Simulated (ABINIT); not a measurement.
**Run report: TiSi₂, optical-spectrum calculation (part 2 of 2)**

The same run, continued: TiSi₂ (Immm, 3 atoms in the cell); Kohn-Sham DFT of a periodic cell, LDA, PseudoDojo NC SR LDA v0.4.1 standard, no spin polarisation (ABINIT 10.8.3); cutoff 952.4 eV, 12×12×12 k-mesh, fermi-dirac of 0.05 eV. The structure derives from a Materials Project entry.

Geometry of the input (Å; fractional positions):
```
-1.4729  1.7121  4.2121
1.4729  -1.7121  4.2121
1.4729  1.7121  -4.2121
Ti 0.0000  0.0000  0.0000
Si 0.6701  0.6701  -0.0000
Si 0.3299  0.3299  -0.0000
```

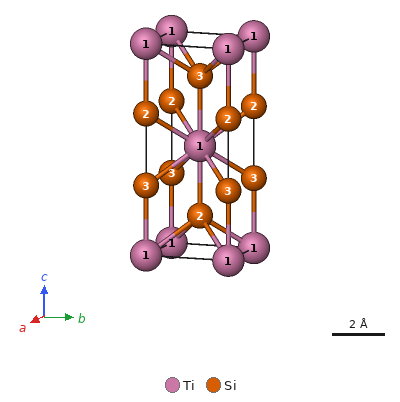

Figure 1. The input geometry (ball-and-stick view of the cell 2 times as large as that of the calculation, set on its symmetry axes, seen slightly off an axis; atoms are numbered from 1 in the order of the input). An atom can appear more than once, as a periodic image.

What the program printed, continued
```
--- !ResultsGS
iteration_state: {dtset: 1, }
comment   : Summary of ground state results
lattice_vectors:
- [ -2.7833247,   3.2354568,   7.9596833, ]
- [  2.7833247,  -3.2354568,   7.9596833, ]
- [  2.7833247,   3.2354568,  -7.9596833, ]
lattice_lengths: [   9.03170,    9.03170,    9.03170, ]
lattice_angles: [144.102, 138.017,  56.400, ] # degrees, (23, 13, 12)
lattice_volume:   2.8671820E+02
convergence: {deltae: -1.990E-12, res2:  1.084E-13, residm:  8.447E-04, diffor: null, }
etotal    :  -6.79237823E+01
entropy   :   0.00000000E+00
fermie    :   3.48789506E-01
cartesian_stress_tensor: # hartree/bohr^3
- [  2.14104001E-04,   0.00000000E+00,   0.00000000E+00, ]
- [  0.00000000E+00,   2.45847828E-04,   0.00000000E+00, ]
- [  0.00000000E+00,   0.00000000E+00,   2.64740189E-04, ]
pressure_GPa:  -7.1071E+00
xred      :
- [  0.0000E+00,   0.0000E+00,   0.0000E+00, Ti]
- [  6.7008E-01,   6.7008E-01,  -4.8317E-18, Si]
- [  3.2992E-01,   3.2992E-01,   4.3132E-18, Si]
cartesian_forces: # hartree/bohr
- [ -1.51159257E-30,  -1.30036190E-30,  -7.92856577E-31, ]
- [  1.04548963E-19,  -1.85224724E-19,  -2.15025362E-03, ]
- [ -1.04548963E-19,   1.85224724E-19,   2.15025362E-03, ]
force_length_stats: {min:   2.14580398E-30, max:   2.15025362E-03, mean:   1.43350242E-03, }
...

 Integrated electronic density in atomic spheres:
 ------------------------------------------------
 Atom  Sphere_radius  Integrated_density
    1        2.00000          9.59121147
    2        2.00000          1.74562039
    3        2.00000          1.74562039
================================================================================

 ----iterations are completed or convergence reached----

 Mean square residual over all n,k,spin=   30.279E-07; max=  84.472E-05
 reduced coordinates (array xred) for    3 atoms
       0.000000000000      0.000000000000      0.000000000000
       0.670078000000      0.670078000000     -0.000000000000
       0.329922000000      0.329922000000      0.000000000000
 rms dE/dt=  1.3975E-02; max dE/dt=  1.7115E-02; dE/dt below (all hartree)
    1       0.000000000000      0.000000000000      0.000000000000
    2       0.017115337829      0.017115337829     -0.017115337829
    3      -0.017115337829     -0.017115337829      0.017115337829

 cartesian coordinates (angstrom) at end:
    1      0.00000000000000     0.00000000000000     0.00000000000000
    2     -0.00000000000000    -0.00000000000000     5.64484830112408
    3      0.00000000000000    -0.00000000000000     2.77931769316924

 cartesian forces (hartree/bohr) at end:
    1     -0.00000000000000    -0.00000000000000    -0.00000000000000
    2      0.00000000000000    -0.00000000000000    -0.00215025362415
    3     -0.00000000000000     0.00000000000000     0.00215025362415
 frms,max,avg= 1.0136393E-03 2.1502536E-03   0.000E+00  0.000E+00  0.000E+00 h/b

 cartesian forces (eV/Angstrom) at end:
    1     -0.00000000000000    -0.00000000000000    -0.00000000000000
    2      0.00000000000000    -0.00000000000000    -0.11057048702741
    3     -0.00000000000000     0.00000000000000     0.11057048702741
 frms,max,avg= 5.2123427E-02 1.1057049E-01   0.000E+00  0.000E+00  0.000E+00 e/A
 length scales=  1.000000000000  1.000000000000  1.000000000000 bohr
              =  0.529177210544  0.529177210544  0.529177210544 angstroms
 Fermi (or HOMO) energy (hartree) =   0.34879   Average Vxc (hartree)=  -0.43146
 Eigenvalues (hartree) for nkpt= 280  k points:
 kpt#   1, nband= 14, wtk=  0.00058, kpt=  0.0000  0.0000  0.0000 (reduced coord)
  -1.69718   -0.83912   -0.83809   -0.82893   -0.11036    0.17644    0.19746    0.27052
   0.32617    0.37600    0.42494    0.43626    0.46508    0.49067
      occupation numbers for kpt#   1
   2.00000    2.00000    2.00000    2.00000    2.00000    2.00000    2.00000    2.00000
   1.99999    0.00000    0.00000    0.00000    0.00000    0.00000
 prteigrs : prtvol=0 or 1, do not print more k-points.

--- !EnergyTerms
iteration_state     : {dtset: 1, }
comment             : Components of total free energy in Hartree
kinetic             :  2.67890045833239E+01
hartree             :  1.62900213361180E+01
xc                  : -1.18612787002447E+01
Ewald energy        : -4.87753052874985E+01
psp_core            :  1.96595204613553E+00
local_psp           : -5.38897980171562E+01
non_local_psp       :  1.55804026602059E+00
internal            : -6.79233637733014E+01
'-kT*entropy'       : -4.18501346630719E-04
total_energy        : -6.79237822746480E+01
total_energy_eV     : -1.84830027476336E+03
band_energy         : -6.06170542385844E+00
...

 Cartesian components of stress tensor (hartree/bohr^3)
  sigma(1 1)=  2.14104001E-04  sigma(3 2)=  0.00000000E+00
  sigma(2 2)=  2.45847828E-04  sigma(3 1)=  0.00000000E+00
  sigma(3 3)=  2.64740189E-04  sigma(2 1)=  0.00000000E+00

-Cartesian components of stress tensor (GPa)         [Pressure= -7.1071E+00 GPa]
- sigma(1 1)=  6.29915720E+00  sigma(3 2)=  0.00000000E+00
- sigma(2 2)=  7.23309281E+00  sigma(3 1)=  0.00000000E+00
- sigma(3 3)=  7.78892527E+00  sigma(2 1)=  0.00000000E+00

================================================================================
== DATASET  2 ==================================================================

--- !DatasetInfo
iteration_state: {dtset: 2, }
dimensions: {natom: 3, nkpt: 280, mband: 20, nsppol: 1, nspinor: 1, nspden: 1, mpw: 2880, }
cutoff_energies: {ecut:  35.0, pawecutdg:  -1.0, }
electrons: {nelect:   2.00000000E+01, charge:   0.00000000E+00, occopt:   3.00000000E+00, tsmear:   1.83746611E-03, }
meta: {optdriver: 0, ionmov: 0, optcell: 0, iscf: -3, paral_kgb: 0, }
...

 mkfilename : getden/=0, take file _DEN from output of DATASET   1.

 Exchange-correlation functional for the present dataset will be:
  LDA: Perdew-Wang 92 LSD fit to Ceperley-Alder data - ixc=7
  J.P.Perdew and Y.Wang, PRB 45, 13244 (1992)

 Real(R)+Recip(G) space primitive vectors, cartesian coordinates (Bohr,Bohr^-1):
 R(1)= -2.7833247  3.2354568  7.9596833  G(1)=  0.0000000  0.1545377  0.0628166
 R(2)=  2.7833247 -3.2354568  7.9596833  G(2)=  0.1796413  0.0000000  0.0628166
 R(3)=  2.7833247  3.2354568 -7.9596833  G(3)=  0.1796413  0.1545377  0.0000000
 Unit cell volume ucvol=  2.8671820E+02 bohr^3
 Angles (23,13,12)=  1.44101702E+02  1.38016520E+02  5.63996395E+01 degrees

 getcut: wavevector=  0.0000  0.0000  0.0000  ngfft=  50  50  50
         ecut(hartree)=     35.000   => boxcut(ratio)=   2.07960
--------------------------------------------------------------------------------

================================================================================

--- !BeginCycle
iteration_state: {dtset: 2, }
solver: {iscf: -3, nstep: 120, nline: 4, wfoptalg: 0, }
tolerances: {tolwfr: 1.00E-12, }
...

     iter   Etot(hartree)      deltaE(h)  residm     vres2
 Non-SCF case, kpt    1 (  0.00000  0.00000  0.00000), residuals and eigenvalues=
  7.94E-13  2.07E-13  2.40E-13  3.45E-13  1.08E-13  4.45E-13  4.04E-13  3.67E-13
  2.52E-13  2.75E-13  2.19E-13  7.79E-13  5.31E-13  3.80E-13  8.11E-13  5.17E-13
  6.45E-13  5.18E-13  3.68E-09  3.51E-06
 -1.6972E+00 -8.3912E-01 -8.3809E-01 -8.2893E-01 -1.1036E-01  1.7644E-01
  1.9746E-01  2.7052E-01  3.2617E-01  3.7600E-01  4.2494E-01  4.3626E-01
  4.6508E-01  4.8691E-01  4.9830E-01  5.4875E-01  5.6288E-01  5.8409E-01
  7.2053E-01  7.9778E-01
 prteigrs : prtvol=0 or 1, do not print more k-points.

--- !ResultsGS
iteration_state: {dtset: 2, }
comment   : Summary of ground state results
lattice_vectors:
- [ -2.7833247,   3.2354568,   7.9596833, ]
- [  2.7833247,  -3.2354568,   7.9596833, ]
- [  2.7833247,   3.2354568,  -7.9596833, ]
lattice_lengths: [   9.03170,    9.03170,    9.03170, ]
lattice_angles: [144.102, 138.017,  56.400, ] # degrees, (23, 13, 12)
lattice_volume:   2.8671820E+02
convergence: {deltae:  0.000E+00, res2:  0.000E+00, residm:  9.997E-13, diffor:  0.000E+00, }
etotal    :  -6.79237823E+01
entropy   :   0.00000000E+00
fermie    :   3.48789505E-01
cartesian_stress_tensor: null
pressure_GPa: null
xred      :
- [  0.0000E+00,   0.0000E+00,   0.0000E+00, Ti]
- [  6.7008E-01,   6.7008E-01,  -4.8317E-18, Si]
- [  3.2992E-01,   3.2992E-01,   4.3132E-18, Si]
cartesian_forces: null
force_length_stats: {min: null, max: null, mean: null, }
...

 Integrated electronic density in atomic spheres:
 ------------------------------------------------
 Atom  Sphere_radius  Integrated_density
    1        2.00000          9.59121131
    2        2.00000          1.74562039
    3        2.00000          1.74562039
================================================================================

 ----iterations are completed or convergence reached----

 Mean square residual over all n,k,spin=   53.909E-14; max=  99.966E-14
 reduced coordinates (array xred) for    3 atoms
       0.000000000000      0.000000000000      0.000000000000
       0.670078000000      0.670078000000     -0.000000000000
       0.329922000000      0.329922000000      0.000000000000

 cartesian coordinates (angstrom) at end:
    1      0.00000000000000     0.00000000000000     0.00000000000000
    2     -0.00000000000000    -0.00000000000000     5.64484830112408
    3      0.00000000000000    -0.00000000000000     2.77931769316924
 length scales=  1.000000000000  1.000000000000  1.000000000000 bohr
              =  0.529177210544  0.529177210544  0.529177210544 angstroms
 Eigenvalues (hartree) for nkpt= 280  k points:
 kpt#   1, nband= 20, wtk=  0.00058, kpt=  0.0000  0.0000  0.0000 (reduced coord)
  -1.69718   -0.83912   -0.83809   -0.82893   -0.11036    0.17644    0.19746    0.27052
   0.32617    0.37600    0.42494    0.43626    0.46508    0.48691    0.49830    0.54875
   0.56288    0.58409    0.72053    0.79778
      occupation numbers for kpt#   1
   2.00000    2.00000    2.00000    2.00000    2.00000    2.00000    2.00000    2.00000
   1.99999    0.00000    0.00000    0.00000    0.00000    0.00000    0.00000    0.00000
   0.00000    0.00000    0.00000    0.00000
 prteigrs : prtvol=0 or 1, do not print more k-points.

--- !EnergyTerms
iteration_state     : {dtset: 2, }
comment             : Components of total free energy in Hartree
kinetic             :  2.67890034491182E+01
hartree             :  1.62900213361180E+01
xc                  : -1.18612787002447E+01
Ewald energy        : -4.87753052874985E+01
psp_core            :  1.96595204613553E+00
local_psp           : -5.38897980171562E+01
non_local_psp       :  1.55804060654431E+00
internal            : -6.79233645669834E+01
'-kT*entropy'       : -4.18501345269564E-04
total_energy        : -6.79237830683286E+01
...

--- !EnergyTermsDC
iteration_state     : {dtset: 2, }
comment             : '"Double-counting" decomposition of free energy'
band_energy         : -6.06170544421305E+00
Ewald energy        : -4.87753052874985E+01
psp_core            :  1.96595204613553E+00
xc_dc               : -1.50523050877246E+01
internal            : -6.79233637733006E+01
'-kT*entropy'       : -4.18501345269564E-04
total_energy_dc     : -6.79237822746458E+01
...

================================================================================
== DATASET  3 ==================================================================

--- !DatasetInfo
iteration_state: {dtset: 3, }
dimensions: {natom: 3, nkpt: 280, mband: 16, nsppol: 1, nspinor: 1, nspden: 1, mpw: 2880, }
cutoff_energies: {ecut:  35.0, pawecutdg:  -1.0, }
electrons: {nelect:   2.00000000E+01, charge:   0.00000000E+00, occopt:   3.00000000E+00, tsmear:   1.83746611E-03, }
meta: {optdriver: 8, wfk_task: 7, }
...

 mkfilename : getwfk/=0, take file _WFK from output of DATASET   2.

 Exchange-correlation functional for the present dataset will be:
  LDA: Perdew-Wang 92 LSD fit to Ceperley-Alder data - ixc=7
  J.P.Perdew and Y.Wang, PRB 45, 13244 (1992)

--------------------------------------------------------------------------------

 Computation of velocity matrix elements (DDK)

 Parameters extracted from the Abinit header:
    ecut:     35.0
    nkpt:    1728
    mband:   20
    nsppol:  1
    nspinor: 1
    useylm:  0
    inclvkb: 2
    bmin: 1, bmax: 20
    Computing diagonal and off-diagonal matrix elements
    Between band index bmin: 1, bmax: 20

== END DATASET(S) ==============================================================
================================================================================

 -outvars: echo values of variables after computation  --------
            acell      1.0000000000E+00  1.0000000000E+00  1.0000000000E+00 Bohr
           etotal1    -6.7923782275E+01
           etotal2    -6.7923782275E+01
           etotal3     0.0000000000E+00
            fcart1    -1.5115925657E-30 -1.3003619008E-30 -7.9285657688E-31
                       1.0454896310E-19 -1.8522472428E-19 -2.1502536242E-03
                      -1.0454896310E-19  1.8522472428E-19  2.1502536242E-03
            fcart3     0.0000000000E+00  0.0000000000E+00  0.0000000000E+00
                       0.0000000000E+00  0.0000000000E+00  0.0000000000E+00
                       0.0000000000E+00  0.0000000000E+00  0.0000000000E+00
            rprim     -2.7833246966E+00  3.2354567898E+00  7.9596832842E+00
                       2.7833246966E+00 -3.2354567898E+00  7.9596832842E+00
                       2.7833246966E+00  3.2354567898E+00 -7.9596832842E+00
           strten1     2.1410400131E-04  2.4584782768E-04  2.6474018910E-04
                       0.0000000000E+00  0.0000000000E+00  0.0000000000E+00
           strten3     0.0000000000E+00  0.0000000000E+00  0.0000000000E+00
                       0.0000000000E+00  0.0000000000E+00  0.0000000000E+00
           xangst      0.0000000000E+00  0.0000000000E+00  0.0000000000E+00
                      -1.2080267717E-17 -6.3620149563E-17  5.6448483011E+00
                       3.4326868002E-17 -3.2309970996E-17  2.7793176932E+00
             xred      0.0000000000E+00  0.0000000000E+00  0.0000000000E+00
                       6.7007800000E-01  6.7007800000E-01 -4.8317327559E-18
                       3.2992200000E-01  3.2992200000E-01  4.3131896167E-18
 Calculation completed.
```

Summary

```tsv
quantity	value
outcome	converged
space group (tolerance 0.01 Å)	Immm (71)
electrons treated	20
free energy	−1848.3003 eV
Fermi energy	9.491 eV
gap on the k-point mesh	none (metallic)
pressure	−7.11 GPa
largest force (length of the vector)	0.111 eV/Å
hardware	4 threads of Arm Neoverse V1, 24 GiB of memory available, shared host
```

Remarks

Further notes kept with the run: Slow version without MPI-IO support. Processors send data to master. Points of doubt noted for this run: cutoff too low for stress; no intraband term. The cell is under a tension of 7.1 GPa at this level, so it is not at its volume of zero pressure.
